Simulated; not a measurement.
## Single-point calculation, with input and output: TaSe2

- system: TaSe2 (3 atoms in the cell)
- method: DFT PBE, scalar-relativistic, plane waves, PAW, spin-polarised

The structure derives from a Materials Project entry. Figures and captions count atoms from 1; the log counts them from 0 in places.

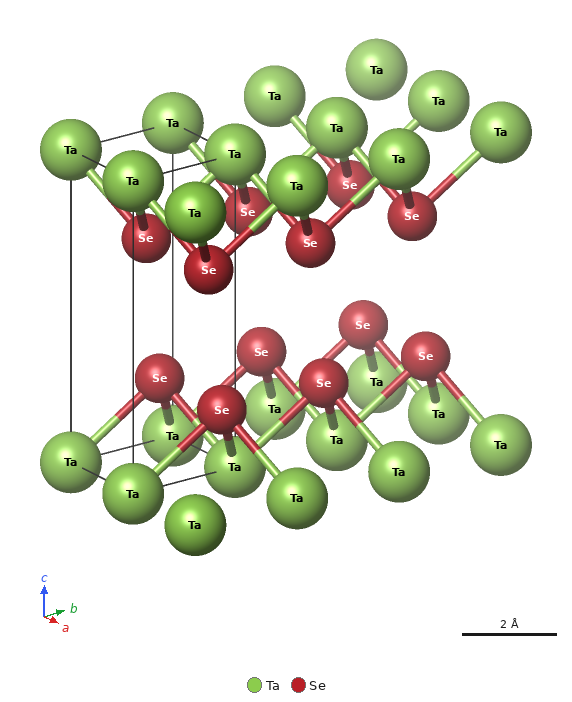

The structure (ball-and-stick view of the cell of the calculation, repeated 2 × 3 × 1, seen slightly off an axis).

### Input file
```yaml
crystal:
  lattice:
    - [3.5473359205, 0.0, 0.0]
    - [-1.7736679603, 3.0720830229, 0.0]
    - [0.0, 0.0, 6.837198]
  atoms:
    - { symbol: Ta, position: [0.0, 0.0, 0.0] }
    - { symbol: Se, position: [0.33333333, 0.66666667, 0.245181], spin: 1.0 }
    - { symbol: Se, position: [0.66666667, 0.33333333, 0.754819], spin: 1.0 }
magnetization:
  spin_polarized: true
basis:
  ecutwfc: 420
  fft_grid_basis: typed
kpoints:
  mp_grid: { grid: [9, 9, 4] }
hamiltonian:
  xc: pbe
  pseudopotentials: { kind: paw }
scf:
  occupations: { method: gaussian, width: 0.1 }
output:
  forces: true
  stress: true
  eigenvalues: true
  bader: true
  write_density: true
  volumetric_format: npy
  populations: true
```

Hardware: 1 thread of Arm Neoverse V2, 112 GiB of memory available, shared host.

Command:
```bash
dft run input.yaml --threads 1 --pin off --max-ram 2560MiB --backend cpu --events-out ev --progress --plain --runs-dir out
```

### What the program printed
```
Engine: dft, aarch64-unknown-linux-gnu
Pseudopotentials: kind: paw
Pseudopotential: Ta, paw, valence charge 13, recommended cutoff 420 eV (normal), Ta.paw
Pseudopotential: Se, paw, valence charge 16, recommended cutoff 420 eV (normal), Se.paw
Functional definition: PBE
  parameter kappa = 0.804
  parameter beta = 0.06672455060314922
  exchange = pbe_x(kappa = kappa, mu = beta*pi^2/3)
  correlation = pbe_c(beta = beta)
Crystal: 3 atoms, lattice volume = 74.510 Å³
Basis set: ecut = 420 eV, 1469 PW (Γ), exchange–correlation on 48×48×96 points (8 copies of the dense FFT grid, shifted against one another)
Bands: 29, of which v1, the nominal top of the filled ones, is band 23 counted from 1 (22 counted from 0)
Symmetry: 12 space group operations
Space group: P-3m1 (ITA 164), of the structure as read, at distance tolerance 4.2e-5 Å
Magnetic group: BNS 164.85 (UNI 1315), of the structure as read, at distance tolerance 4.2e-5 Å
k-points: 43 of 324
Non-local potential: Ta, projectors of the file, l = 0: 3, l = 1: 2, l = 2: 2, l = 3: 1
Non-local potential: Se, projectors of the file, l = 0: 2, l = 1: 2, l = 2: 3, l = 3: 1
PAW form: soft (Blöchl's): semilocal exchange-correlation on the pseudo side does not see the compensation charge
PAW one-centre angular grid: Ta, 590 points (default); XC on 64 Gauss nodes
PAW one-centre angular grid: Se, 590 points (default); XC on 64 Gauss nodes
Initial density: superposition of atomic densities (chi_scale 0.1, normalization cell, long waves kept (reshape's long-wave potential 0.12 eV rms))
Starting moments: Σ|m| = 2 μB on 2 of 3 sites
Initial wavefunctions: pseudopotential atomic-orbital guess
Functional: x = pbe(κ = 0.804, μ = 0.2195149727645171), c = pbe(β = 0.06672455060314922)
SCF iter   1: F=—  HF=-20874.500251 eV  |F-HF|=—  |Δ(HF+E_count)|=         —  Δρ=3.86e-2 (↑3.86e-2 ↓2.76e-2)  dr2=1.03e1  dr2_m=2.25e-1  M=0.296 μB ∫|m|=0.313 μB  β_m=0.30  ethr=3.10e-3  ⟨swp⟩=5.8  Hψ=10453  notcnv=0
Mixer restart at iter 1: flushing history
preconditioner: auto → Kerker (q_TF=auto, 2.508 Å⁻¹)  [metal: Δε(μ)=0.008 eV  Ē_g=8.778 eV  σ=0.100 eV  W_gap=0.05  n_scr=22 (ndim 8)  ℏωp=17.7 eV  f_vac=0.085  D(μ)=2.76/eV (n_scr^D=22)]
spin=Collinear: Kerker preconditioning applied to the charge; magnetization (m = ρ↑ − ρ↓) channel mixes plain (no charge-response kernel on spin).
SCF iter   2: F=—  HF=-20873.454776 eV  |F-HF|=—  |Δ(HF+E_count)|=    1.05e0  Δρ=2.64e-2 (↑2.64e-2 ↓2.10e-2)  dr2=5.56e0  dr2_m=1.23e-1  M=0.233 μB ∫|m|=0.244 μB  β_m=0.62  ethr=3.10e-3  ⟨swp⟩=2.0  Hψ=3563  notcnv=0  defer=159
SCF iter   3: F=—  HF=-20872.609947 eV  |F-HF|=—  |Δ(HF+E_count)|=   8.45e-1  Δρ=7.53e-3 (↑6.51e-3 ↓7.53e-3)  dr2=3.78e-1  dr2_m=1.20e-3  M=0.080 μB ∫|m|=0.084 μB  β_m=0.74  ethr=3.10e-3  ⟨swp⟩=2.5  Hψ=3454  notcnv=0  defer=159
SCF iter   4: F=—  HF=-20872.777670 eV  |F-HF|=—  |Δ(HF+E_count)|=   1.68e-1  Δρ=4.30e-3 (↑4.30e-3 ↓3.92e-3)  dr2=1.11e-1  dr2_m=1.05e-4  M=0.044 μB ∫|m|=0.053 μB  β_m=0.78  ethr=8.40e-4  ⟨swp⟩=2.6  Hψ=4463  notcnv=0  defer=151
SCF iter   5: F=—  HF=-20872.753283 eV  |F-HF|=—  |Δ(HF+E_count)|=   2.44e-2  Δρ=1.61e-3 (↑1.59e-3 ↓1.61e-3)  dr2=2.78e-2  dr2_m=4.78e-5  M=0.026 μB ∫|m|=0.029 μB  β_m=0.89  ethr=2.47e-4  ⟨swp⟩=2.1  Hψ=3723  notcnv=0  defer=151
SCF iter   6: F=—  HF=-20872.762848 eV  |F-HF|=—  |Δ(HF+E_count)|=   9.56e-3  Δρ=1.31e-3 (↑1.03e-3 ↓1.31e-3)  dr2=1.31e-2  dr2_m=3.16e-5  M=0.008 μB ∫|m|=0.014 μB  β_m=0.95  ethr=6.19e-5  ⟨swp⟩=2.0  Hψ=3033  notcnv=0  defer=150
SCF iter   7: F=—  HF=-20872.763795 eV  |F-HF|=—  |Δ(HF+E_count)|=   9.47e-4  Δρ=4.63e-4 (↑4.63e-4 ↓3.59e-4)  dr2=7.70e-4  dr2_m=5.68e-6  M=0.003 μB ∫|m|=0.005 μB  β_m=0.97  ethr=2.92e-5  ⟨swp⟩=2.0  Hψ=3046  notcnv=0  defer=150
SCF iter   8: F=—  HF=-20872.764323 eV  |F-HF|=—  |Δ(HF+E_count)|=   5.27e-4  Δρ=1.43e-4 (↑1.43e-4 ↓1.25e-4)  dr2=1.21e-4  dr2_m=1.01e-7  M=0.001 μB ∫|m|=0.002 μB  β_m=0.99  ethr=1.71e-6  ⟨swp⟩=2.9  Hψ=4360  notcnv=0  defer=150
SCF iter   9: F=—  HF=-20872.764366 eV  |F-HF|=—  |Δ(HF+E_count)|=   4.30e-5  Δρ=2.94e-5 (↑2.94e-5 ↓2.67e-5)  dr2=5.03e-6  dr2_m=1.02e-8  M=0.000 μB ∫|m|=0.001 μB  β_m=0.99  ethr=2.69e-7  ⟨swp⟩=2.0  Hψ=3078  notcnv=0  defer=150
SCF iter  10: F=—  HF=-20872.764372 eV  |F-HF|=—  |Δ(HF+E_count)|=   6.29e-6  Δρ=6.58e-6 (↑6.44e-6 ↓6.58e-6)  dr2=1.61e-7  dr2_m=1.26e-9  M=0.000 μB ∫|m|=0.000 μB  β_m=1.00  ethr=1.12e-8  ⟨swp⟩=2.0  Hψ=3174  notcnv=0  defer=150
SCF iter  11: F=—  HF=-20872.764372 eV  |F-HF|=—  |Δ(HF+E_count)|=   3.28e-7  Δρ=1.85e-6 (↑1.85e-6 ↓1.70e-6)  dr2=1.14e-8  dr2_m=2.86e-10  M=0.000 μB ∫|m|=0.000 μB  β_m=1.00  ethr=3.58e-10  ⟨swp⟩=2.3  Hψ=3690  notcnv=0  defer=150
SCF iter  12: F=—  HF=-20872.764372 eV  |F-HF|=—  |Δ(HF+E_count)|=   1.98e-8  Δρ=1.19e-6 (↑7.71e-7 ↓1.19e-6)  dr2=7.11e-9  dr2_m=9.43e-11  M=0.000 μB ∫|m|=0.000 μB  β_m=1.00  ethr=2.53e-11  ⟨swp⟩=8.0  Hψ=9770  notcnv=0
SCF iter  13: F=-20872.764372 eV  HF=-20872.764372 eV  |F-HF|=1.71e-10  |Δ(HF+E_count)|=   1.40e-9  Δρ=2.65e-7 (↑2.50e-7 ↓2.65e-7)  dr2=1.43e-10  dr2_m=2.23e-11  M=0.000 μB ∫|m|=0.000 μB  ethr=1.58e-11  ⟨swp⟩=3.0  Hψ=5926  notcnv=0
SCF 1 converged in 13 iterations: F = -20872.764372 eV  dr2 = 1.43e-10
  greatest PAW one-centre occupation: 1.000 electrons in one spin orbital (limit 2), on the Se atom at site 2 (counted from 0), in its partial waves of l = 2
```

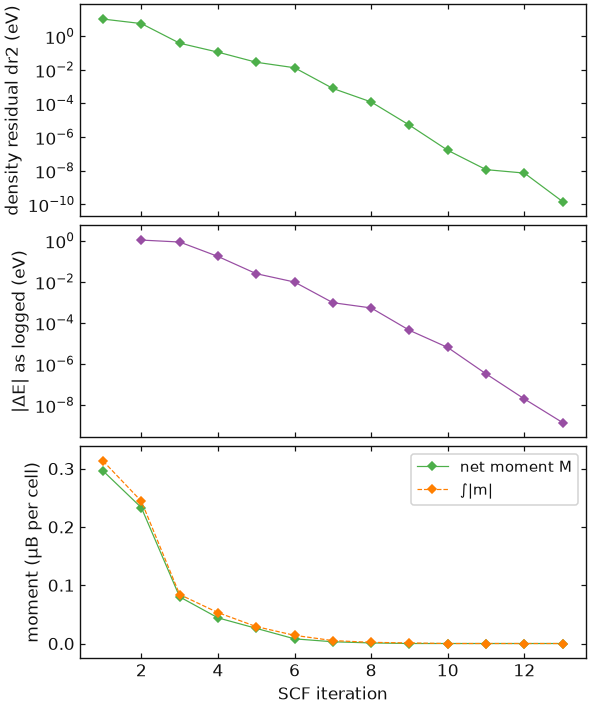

Convergence of the self-consistent field: density residual dr2, size of the energy change and magnetic moment against the SCF iteration. The residual falls at every step. The net moment goes from 0.3 to 0.0 μB per cell, and ∫|m| falls to zero.

```
WARN: the starting moments were not kept: the SCF closed with an absolute magnetisation of 2.8e-5 μB, where they sum to 2 μB in size (2 sites). That is at most 0.1 of that sum. Measured as dr2_m measures the in/out step, that magnetisation stands 1.0e-10 eV from none, at or under the dr2_threshold of 1.0e-7 eV: it is no larger than a step whose dr2_m would equal this threshold. The system may hold no moment; this SCF shows only that its start led to no more than that. To try another start: raise the starting moments (crystal.atoms[].spin, magnetization.per_species, magnetization.initial_magnetization, or on a non-collinear deck that types none of these the spinor_matrix: blocks that start its atoms; where the total moment is fixed, keep their sum and leave initial_magnetization as it is; typed ones take the place of any that the run laid by itself, positive ones on a crystal's lanthanoids without a Hubbard term where scf.initial_density.shell_occupations: [] is typed) or, if the notice of its spin-set hold's release reads "site moments contracting" or "site moments show no strong build", lengthen the hold (scf.mixing.spin_hold: { on: { confirm: 4 } }). Each may lead to a state that holds a moment. A second SCF, from the converged charge density, with the starting moments and any scf.initial_density.shell_occupations laid on it anew, would have followed, and was not run: the deck does not ask for one (magnetization.retry_lost_moments is false, the default). To let it run, set magnetization.retry_lost_moments: true and run the deck again, where that key's refused combinations let it; where memory then withholds it, that run's warning says so.
SCF converged after 13 iterations
Magnetization: 0.0000 μB (22.5000 up, 22.5000 down)
Absolute magnetization: 0.0000 μB (∫|ρ↑−ρ↓|, with the PAW one-centre terms)
Spin contamination: 0.0000 ħ² per cell (⟨S²⟩ above its minimum at these occupations)
Per-site moments (μB) at R_I (Å): [(1.4731993371304976e-5, 1.09173746013494), (-3.523037971887749e-7, 1.09173746013494), (-3.523037971375382e-7, 1.09173746013494)]
Free energy (F): -20872.764372 eV
Harris-Foulkes:  -20872.764372 eV  (|F-HF|=1.71e-10)
Internal energy: -20872.753221 eV  (E = F + TS)
E sigma→0 (E₀):  -20872.758797 eV
Entropy (-TS):   -0.011151 eV (-3.717 meV/atom)
Fermi energy:    9.853479 eV
--- Per-component energies (eV) ---
  E_band       = -955.237141
  E_kinetic    = 599.360771
  E_local      = -6187.936034  (includes V_loc(G=0)·N_el)
  E_nonlocal   = -1177.644402
  E_hartree    = 2942.479382
  E_xc         = -425.865415
  E_vxc        = -399.040172  (∫ρ·V_xc dr)
  E_paw        = -12218.915296  (= ΣΔE_a)
  E_vpaw       = 325.065180  (= ΣTr[D̂ρ^β])
  E_aug_tail   = -0.001056  (compensation charges beyond the density's cutoff)
  E_ewald      = -4404.231172
  E_smearing   = -0.011151  (= −TS)
  E_closure    = -0.000000  (closes the sum)
  Σ components = -20872.764372   (vs F -20872.764372, Δ=0.00e0)
--- Forces (eV/Å), atoms counted from 1 ---
  atom   1  Ta    -0.00000000     0.00000000     0.00000000
  atom   2  Se    -0.00000000    -0.00000000    -0.52128300
  atom   3  Se     0.00000000     0.00000000     0.52128300
  max |Σ_I F_I| component: 2.31e-18 eV/Å
--- Stress (GPa, compression-positive) ---
       -3.611881      -0.000000       0.000000
       -0.000000      -3.611881       0.000000
        0.000000       0.000000      -3.693315
  P = ⅓ Tr σ = -3.6390 GPa (-36.390 kbar)
--- Band table (eV; the first three rows and the last of 86) ---
  k-point 0 ↑: bands = ["-59.0731", "-37.8684", "-37.8684", "-37.8681", "-37.8681", "-37.8610", "-37.8610", "-37.8608", "-37.8608", "-37.8573", "-37.8570", "-25.5083", "-25.5083", "-25.4560", "-4.4927", "-3.3384", "3.7763", "6.8908", "6.8908", "8.4120", "9.7329", "9.7329", "9.7883", "10.0682", "10.0682", "13.4984", "13.4984", "13.7268", "15.0460"]
  k-point 1 ↑: bands = ["-59.0730", "-37.8684", "-37.8684", "-37.8681", "-37.8681", "-37.8610", "-37.8610", "-37.8608", "-37.8608", "-37.8573", "-37.8570", "-25.5082", "-25.5082", "-25.4560", "-4.4353", "-3.4308", "4.0680", "6.8982", "6.8982", "7.5613", "9.6978", "9.6978", "10.0649", "10.0649", "10.2080", "13.5784", "13.5784", "14.4016", "15.1227"]
  k-point 2 ↑: bands = ["-59.0730", "-37.8684", "-37.8684", "-37.8681", "-37.8681", "-37.8610", "-37.8610", "-37.8608", "-37.8608", "-37.8572", "-37.8571", "-25.5082", "-25.5082", "-25.4560", "-4.3666", "-3.5335", "4.4543", "6.8340", "6.9057", "6.9057", "9.6633", "9.6633", "10.0616", "10.0616", "10.4108", "13.6597", "13.6597", "15.1949", "15.4061"]
  k-point 42 ↓: bands = ["-59.0672", "-37.8683", "-37.8677", "-37.8677", "-37.8673", "-37.8610", "-37.8610", "-37.8608", "-37.8607", "-37.8563", "-37.8563", "-25.6107", "-25.6107", "-25.4217", "-2.8397", "-2.8397", "4.9714", "5.2255", "5.2255", "6.5304", "6.7014", "6.7014", "11.0716", "11.0716", "11.1495", "14.0524", "14.0524", "16.1677", "16.7868"]
--- Löwdin populations: 3 sites ---
  site symbol       q [e]    m [muB]
     0     Ta     12.4148     0.0000
     1     Se     16.2056    -0.0000
     2     Se     16.2056    -0.0000
  spilling = 0.003867 (of n_electrons = 45.000000)
--- Bader charges: 3 sites ---
  site symbol  charge [e]  shift [e]    m [muB]
     0     Ta      1.6039     0.0044     0.0000
     1     Se     -0.8020     0.0022     0.0000
     2     Se     -0.8019     0.0022     0.0000
  estimated error of the sums over rays = 1.0e-3 e
```

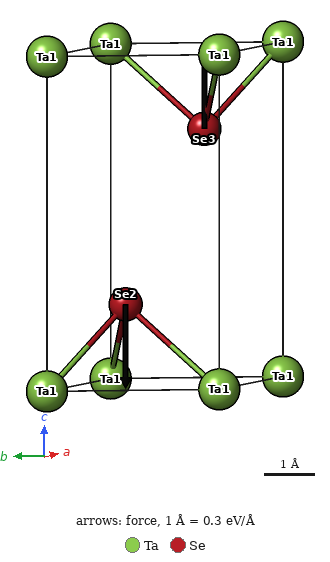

Forces on the atoms as black arrows (ball-and-stick view of the cell of the calculation, seen at an oblique angle; atoms are numbered from 1 in the order of the input). The largest act on Se2, Se3 (0.52 eV/Å). The geometry is not a stationary point of this energy.

### Key numbers

```csv
quantity,value
outcome,converged
electrons treated,45
free energy,−20872.7644 eV
Fermi energy,9.853 eV
gap on the k-point mesh,none (metallic)
net moment of the cell,0.00 μB
integrated absolute moment,0.00 μB
largest force (length of the vector),0.521 eV/Å
wall time,38 s
peak memory,0.43 GiB
```

### Remarks

The program warns: some starting moments were not kept. Spin–orbit coupling is left out, which matters for Ta.
